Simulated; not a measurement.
**Single-point calculation of HfTe2**

- system: HfTe2 (slab, 6 atoms in the cell)
- method: DFT PBE+D3(BJ), scalar-relativistic, plane waves, PAW, PAW set soft_1, no spin polarisation

The structure derives from a Materials Project entry. Figures and captions count atoms from 1; the log counts them from 0 in places.

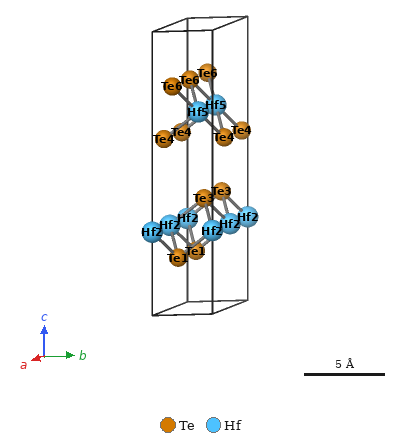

*The input geometry (ball-and-stick view of the 2 × 1 repeat of the cell, with the vacuum cut short, seen slightly off an axis; atoms are numbered from 1 in the order of the input).*

The input:
```yaml
crystal:
  lattice:
    - [3.9029809492, 0.0, 0.0]
    - [-1.9514904746, 3.3800806525, 0.0]
    - [0.0, 0.0, 24.6851091121]
  atoms:
    - { symbol: Te, position: [0.6666666667, 0.3333333333, 0.1822961357] }
    - { symbol: Hf, position: [0.0, 0.0, 0.2550637815] }
    - { symbol: Te, position: [0.3333333333, 0.6666666667, 0.3278314274] }
    - { symbol: Te, position: [0.3333333333, 1.0, 0.482985694] }
    - { symbol: Hf, position: [-0.3333333333, 0.6666666667, 0.5557533399] }
    - { symbol: Te, position: [0.0, 1.3333333333, 0.6285209857] }
basis:
  ecutwfc: 420
kpoints:
  mp_grid: { grid: [9, 9, 1] }
hamiltonian:
  xc: pbe
  pseudopotentials: { kind: paw, paw: { folder: soft_1 } }
  dispersion: d3bj
scf:
  occupations: { method: gaussian, width: 0.1 }
output:
  forces: true
  eigenvalues: true
efield:
  axis: 3
  dipole_correction: true
  ramp_width: 0.04
```

Run on 2 threads of Intel Xeon @ 2.90GHz (Ice Lake), 64 GiB of memory available, shared host.

Run as:
```bash
dft run input.yaml --threads 2 --pin off --max-ram 6144MiB --backend cpu --events-out ev --progress --plain --runs-dir out
```

Log:
```
Engine: dft, x86_64-unknown-linux-gnu
Pseudopotentials: kind: paw
Pseudopotential: Te, paw, valence charge 16, recommended cutoff 420 eV (normal), [file]
Pseudopotential: Hf, paw, valence charge 26, recommended cutoff 420 eV (normal), [file]
Functional definition: PBE
  parameter kappa = 0.804
  parameter beta = 0.06672455060314922
  exchange = pbe_x(kappa = kappa, mu = beta*pi^2/3)
  correlation = pbe_c(beta = beta)
Crystal: 6 atoms, lattice volume = 325.656 Å³
Basis set: ecut = 420 eV, 6455 PW (Γ), exchange–correlation on 54×54×360 points (8 copies of the dense FFT grid, shifted against one another)
Bands: 70, of which v1, the nominal top of the filled ones, is band 58 counted from 1 (57 counted from 0)
Symmetry: 1 space group operations
k-points: 41 of 81 (time reversal used)
Non-local potential: Te, projectors of the file, l = 0: 2, l = 1: 2, l = 2: 2, l = 3: 1
Non-local potential: Hf, projectors of the file, l = 0: 3, l = 1: 2, l = 2: 2, l = 3: 3
PAW form: soft (Blöchl's): semilocal exchange-correlation on the pseudo side does not see the compensation charge
PAW one-centre angular grid: Te, 590 points (default); XC on 64 Gauss nodes
PAW one-centre angular grid: Hf, 590 points (default); XC on 64 Gauss nodes
Initial density: superposition of atomic densities (neutral atoms: chi_scale 0, normalization atom)
Initial wavefunctions: pseudopotential atomic-orbital guess
Functional: x = pbe(κ = 0.804, μ = 0.2195149727645171), c = pbe(β = 0.06672455060314922)
iter 1 solved again at ethr=1.82e-3 eV; its pass at ethr=3.10e-3 eV (dr2=2.11e0 eV) is discarded
SCF iter   1: F=—  HF=-59372.096347 eV  |F-HF|=—  |Δ(HF+E_count)|=         —  Δρ=2.14e-2  dr2=2.11e0  ethr=1.82e-3  p=0.000 e·Å  D=1.46e-7 V/Å  ΔV_dip=-0.00 eV  dr2_dipole=3.64e-10  V_vac-E_F(+/−)=5.57/5.57 eV  ⟨swp⟩=1.2  Hψ=14716  notcnv=0
efield: sawtooth ramp at fractional position 0.8854 (placed from the atoms, in the widest stretch of the axis that holds none; the zero of the levels goes with the place), width 0.0400; the density the first Hamiltonian is built on has a dipole p = 0.000 e·Å; the dipole correction subtracts the counter field D = 1.46e-7 V/Å, which shifts the + side's vacuum level by -0.00 eV against the − side's; the planar-averaged density in the ramp window peaks in size at 6.2e-6 e/Å³
preconditioner: auto → LDOS  [metal: Δε(μ)=0.037 eV  Ē_g=11.155 eV  σ=0.100 eV  W_gap=0.20  n_scr=84 (ndim 8)  ℏωp=15.9 eV  f_vac=0.433  D(μ)=1.25/eV (n_scr^D=6)  β→1.0]
SCF iter   2: F=—  HF=-59372.088963 eV  |F-HF|=—  |Δ(HF+E_count)|=   7.38e-3  Δρ=1.54e-2  dr2=1.29e0  ethr=1.82e-3  p=0.000 e·Å  D=4.56e-6 V/Å  ΔV_dip=-0.00 eV  dr2_dipole=9.50e-7  V_vac-E_F(+/−)=4.13/4.13 eV  ⟨swp⟩=4.1  Hψ=7915  notcnv=0  defer=114
SCF iter   3: F=—  HF=-59371.650990 eV  |F-HF|=—  |Δ(HF+E_count)|=   4.38e-1  Δρ=4.58e-3  dr2=8.97e-2  ethr=1.11e-3  p=-0.000 e·Å  D=-1.37e-6 V/Å  ΔV_dip=0.00 eV  dr2_dipole=2.96e-7  V_vac-E_F(+/−)=4.84/4.84 eV  ⟨swp⟩=3.2  Hψ=5877  notcnv=0  defer=192
SCF iter   4: F=—  HF=-59371.612168 eV  |F-HF|=—  |Δ(HF+E_count)|=   3.88e-2  Δρ=1.59e-3  dr2=1.11e-2  ethr=7.73e-5  p=0.000 e·Å  D=9.35e-7 V/Å  ΔV_dip=-0.00 eV  dr2_dipole=1.60e-8  V_vac-E_F(+/−)=4.80/4.80 eV  ⟨swp⟩=2.0  Hψ=5425  notcnv=0  defer=226
SCF iter   5: F=—  HF=-59371.609287 eV  |F-HF|=—  |Δ(HF+E_count)|=   2.88e-3  Δρ=4.36e-4  dr2=6.34e-4  ethr=9.55e-6  p=-0.000 e·Å  D=-2.95e-7 V/Å  ΔV_dip=0.00 eV  dr2_dipole=1.63e-8  V_vac-E_F(+/−)=4.74/4.74 eV  ⟨swp⟩=2.1  Hψ=4677  notcnv=0  defer=226
SCF iter   6: F=—  HF=-59371.609513 eV  |F-HF|=—  |Δ(HF+E_count)|=   2.25e-4  Δρ=1.30e-4  dr2=3.41e-5  ethr=5.47e-7  p=-0.000 e·Å  D=-7.06e-7 V/Å  ΔV_dip=0.00 eV  dr2_dipole=8.91e-10  V_vac-E_F(+/−)=4.75/4.75 eV  ⟨swp⟩=2.1  Hψ=3488  notcnv=0  defer=226
SCF iter   7: F=—  HF=-59371.609567 eV  |F-HF|=—  |Δ(HF+E_count)|=   5.46e-5  Δρ=3.85e-5  dr2=2.69e-6  ethr=2.94e-8  p=0.000 e·Å  D=3.57e-7 V/Å  ΔV_dip=-0.00 eV  dr2_dipole=1.02e-10  V_vac-E_F(+/−)=4.75/4.75 eV  ⟨swp⟩=2.1  Hψ=4514  notcnv=0  defer=226
SCF iter   8: F=—  HF=-59371.609572 eV  |F-HF|=—  |Δ(HF+E_count)|=   5.04e-6  Δρ=5.72e-6  dr2=1.35e-7  ethr=2.32e-9  p=-0.000 e·Å  D=-3.94e-7 V/Å  ΔV_dip=0.00 eV  dr2_dipole=1.16e-10  V_vac-E_F(+/−)=4.75/4.75 eV  ⟨swp⟩=2.0  Hψ=3971  notcnv=0  defer=226
SCF iter   9: F=-59371.609572 eV  HF=-59371.609572 eV  |F-HF|=1.49e-8  |Δ(HF+E_count)|=   7.55e-8  Δρ=1.75e-6  dr2=9.63e-9  ethr=8.62e-11  p=0.000 e·Å  D=3.30e-7 V/Å  ΔV_dip=-0.00 eV  dr2_dipole=1.54e-10  V_vac-E_F(+/−)=4.75/4.75 eV  ⟨swp⟩=13.8  Hψ=15787  notcnv=0
SCF 1 converged in 9 iterations: F = -59371.609572 eV  dr2 = 9.63e-9
  greatest PAW one-centre occupation: 0.998 electrons in one spin orbital (limit 2), on the Hf atom at site 4 (counted from 0), in its partial waves of l = 0
```

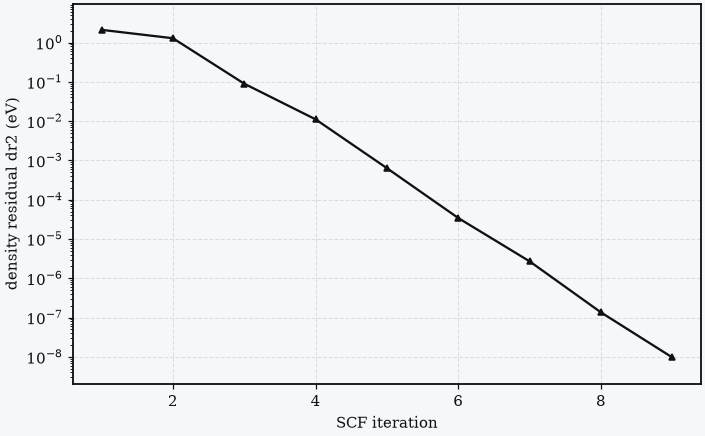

*Convergence of the self-consistent field: density residual dr2 against the SCF iteration.*

The residual falls at every step.

```
SCF converged after 9 iterations
Free energy (F): -59371.609572 eV
Harris-Foulkes:  -59371.609572 eV  (|F-HF|=1.49e-8)
Internal energy: -59371.595442 eV  (E = F + TS)
E sigma→0 (E₀):  -59371.602507 eV
Entropy (-TS):   -0.014131 eV (-2.355 meV/atom)
Fermi energy:    3.881492 eV
Dipole field:    D = 0.000013 V/Å  (p = 0.000024 e·Å, saw-weighted, corrected)
Work function:   Φ+ = 4.7459 eV   Φ− = 4.7463 eV
Levels:          The Fermi level and band energies are counted from a zero that moves with the ramp; work functions are not
--- Per-component energies (eV) ---
  E_band       = -2135.880419
  E_kinetic    = 1500.193273
  E_local      = -100000.866963  (includes V_loc(G=0)·N_el)
  E_nonlocal   = 386.247699
  E_hartree    = 49300.386249
  E_xc         = -1019.773389
  E_vxc        = -913.381286  (∫ρ·V_xc dr)
  E_paw        = -34083.941978  (= ΣΔE_a)
  E_vpaw       = -1708.857342  (= ΣTr[D̂ρ^β])
  E_aug_tail   = 0.000523  (compensation charges beyond the density's cutoff)
  E_efield     = 0.000000  (sawtooth field / dipole correction)
  E_vefield    = 0.000000  (∫n·V_field dr)
  E_ewald      = 24548.260324
  E_disp       = -2.101179  (pairwise vdW)
  E_smearing   = -0.014131  (= −TS)
  E_closure    = 0.000000  (closes the sum)
  Σ components = -59371.609572   (vs F -59371.609572, Δ=0.00e0)
--- Forces (eV/Å), atoms counted from 1 ---
  atom   1  Te     0.00371176    -0.00233484     0.02182166
  atom   2  Hf    -0.00274602    -0.00494454     0.05651852
  atom   3  Te     0.00841974    -0.02043310     0.03839910
  atom   4  Te    -0.00841961     0.02043296    -0.03840884
  atom   5  Hf     0.00274605     0.00494450    -0.05651886
  atom   6  Te    -0.00371194     0.00233510    -0.02181090
  max |Σ_I F_I| component: 6.76e-7 eV/Å
--- Band table (eV; the first three rows and the last of 41) ---
  k-point 0: bands = ["-58.9344", "-58.9344", "-32.4693", "-32.4692", "-32.4676", "-32.4675", "-32.4499", "-32.4499", "-32.4484", "-32.4483", "-32.4403", "-32.4400", "-32.4400", "-32.4398", "-32.4398", "-32.4394", "-32.4181", "-32.4181", "-32.4178", "-32.4178", "-32.4064", "-32.4064", "-27.5206", "-27.5205", "-27.5146", "-27.5146", "-27.5127", "-27.5126", "-8.9025", "-8.9022", "-8.8775", "-8.8772", "-8.8772", "-8.8771", "-8.8625", "-8.8624", "-8.8623", "-8.8622", "-8.8578", "-8.8577", "-8.8575", "-8.8574", "-8.1643", "-8.0970", "-7.1872", "-7.0825", "-0.9126", "-0.5140", "1.9753", "1.9918", "2.0020", "2.0025", "2.0099", "2.8020", "4.3877", "4.3904", "4.4301", "4.4322", "4.7487", "4.9188", "4.9201", "4.9213", "4.9222", "5.0705", "7.8009", "8.0706", "8.0765", "8.0855", "8.1462", "8.1520"]
  k-point 1: bands = ["-58.9342", "-58.9342", "-32.4693", "-32.4692", "-32.4670", "-32.4669", "-32.4499", "-32.4499", "-32.4485", "-32.4484", "-32.4400", "-32.4399", "-32.4399", "-32.4394", "-32.4394", "-32.4390", "-32.4183", "-32.4183", "-32.4178", "-32.4178", "-32.4061", "-32.4061", "-27.5226", "-27.5226", "-27.5176", "-27.5176", "-27.5167", "-27.5167", "-8.9007", "-8.9005", "-8.8785", "-8.8784", "-8.8758", "-8.8756", "-8.8637", "-8.8636", "-8.8622", "-8.8621", "-8.8599", "-8.8597", "-8.8576", "-8.8575", "-8.0291", "-7.9619", "-7.1345", "-7.0347", "-0.7538", "-0.3627", "1.3140", "1.5226", "2.0275", "2.0354", "2.4930", "3.0317", "3.1603", "3.2115", "3.8197", "3.8392", "4.7199", "4.8366", "5.3709", "5.4855", "5.4989", "5.6594", "7.3866", "7.5071", "7.9726", "8.0167", "8.1827", "8.4236"]
  k-point 2: bands = ["-58.9336", "-58.9336", "-32.4694", "-32.4694", "-32.4656", "-32.4656", "-32.4499", "-32.4499", "-32.4489", "-32.4489", "-32.4401", "-32.4401", "-32.4391", "-32.4381", "-32.4378", "-32.4378", "-32.4189", "-32.4189", "-32.4178", "-32.4178", "-32.4052", "-32.4052", "-27.5477", "-27.5476", "-27.5221", "-27.5221", "-27.5102", "-27.5102", "-8.8967", "-8.8966", "-8.8816", "-8.8815", "-8.8731", "-8.8728", "-8.8660", "-8.8658", "-8.8626", "-8.8625", "-8.8617", "-8.8616", "-8.8568", "-8.8567", "-7.6595", "-7.5926", "-6.9910", "-6.9057", "-0.3345", "-0.0042", "0.6767", "0.8579", "1.5646", "1.5961", "2.0499", "2.0632", "2.6445", "2.9687", "3.2495", "3.2718", "4.3679", "4.4453", "5.7478", "6.0010", "6.0221", "6.0972", "7.1092", "7.4252", "7.9222", "7.9810", "8.7642", "9.0013"]
  k-point 40: bands = ["-58.9326", "-58.9326", "-32.4686", "-32.4685", "-32.4650", "-32.4648", "-32.4512", "-32.4510", "-32.4481", "-32.4479", "-32.4398", "-32.4398", "-32.4375", "-32.4366", "-32.4356", "-32.4356", "-32.4195", "-32.4195", "-32.4179", "-32.4179", "-32.4036", "-32.4036", "-27.5865", "-27.5865", "-27.5348", "-27.5347", "-27.4976", "-27.4975", "-8.8911", "-8.8910", "-8.8871", "-8.8870", "-8.8747", "-8.8744", "-8.8656", "-8.8655", "-8.8617", "-8.8616", "-8.8602", "-8.8601", "-8.8555", "-8.8554", "-6.9247", "-6.8487", "-6.6735", "-6.6085", "-0.6602", "-0.6120", "0.1823", "0.2909", "0.9294", "1.2852", "1.5635", "1.6672", "2.0871", "2.1747", "2.2328", "2.3917", "4.4995", "4.6037", "6.0318", "6.2012", "6.6399", "6.6543", "7.3106", "7.4406", "8.0078", "8.3943", "8.4503", "8.9981"]
```

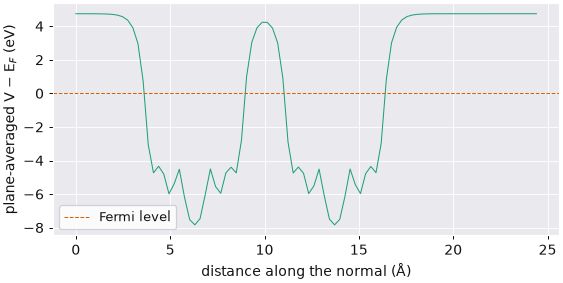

*Plane average of the electrostatic potential energy of an electron across the cell, from the Fermi level.*

The vacuum level lies 4.75 eV above the Fermi level.

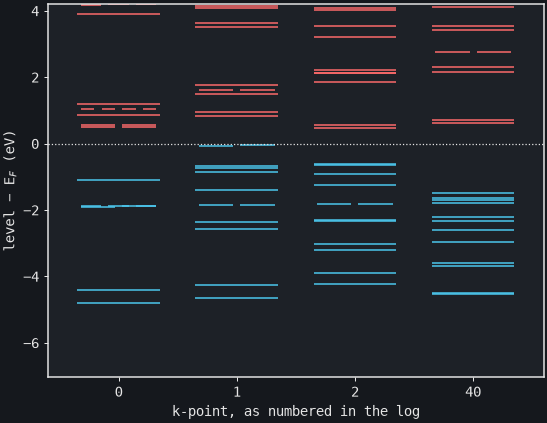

*Kohn–Sham levels near the Fermi level (dotted) at the few k-points that the log prints; levels within 0.02 eV of each other stand side by side.*

The system is metallic on the full mesh.

Results in brief:

- outcome: converged
- electrons treated: 116
- free energy: −59371.6096 eV
- work function, top face: 4.75 eV
- work function, bottom face: 4.75 eV
- Fermi energy: 3.881 eV
- gap on the k-point mesh: none (metallic)
- work function (upper face): 4.75 eV
- largest force (length of the vector): 0.057 eV/Å
- wall time: 36 s (CPU time 72 s)
- peak memory: 1 GiB

Notes:

Spin–orbit coupling is left out, which matters for Hf.
